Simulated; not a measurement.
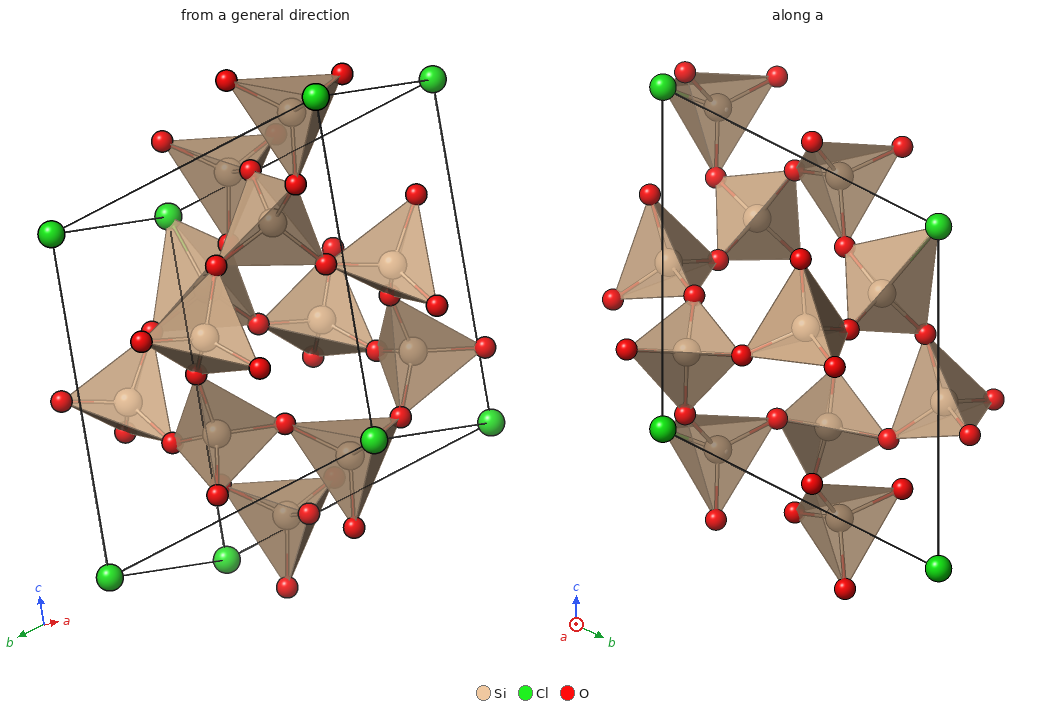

Crystal structure, polyhedral style, seen from a general direction and along the a axis. Thin lines show the cell (the run's own, in a reduced setting), with boundary atoms drawn in all their periodic places. Some neighbours outside the box are added.

The composition is Si8ClO15.

### What does the coordination shell of O look like?

Each O has two Si in a bent arrangement.

### What extended units do the bonds make?

The bonds build a three-dimensional framework.

The structure was taken from a measured structure from the Crystallography Open Database, repeated into a supercell with a point defect put in. The atoms were relaxed in a fixed cell with the program, DFT, PBE, plane-wave PAW, scalar-relativistic.

Cost: the run behind this (24 atoms in its input) took 6.9 min of wall time on one thread of Arm Neoverse V1, with a peak memory of 0.76 GiB. The host was shared, and the program was a development build.
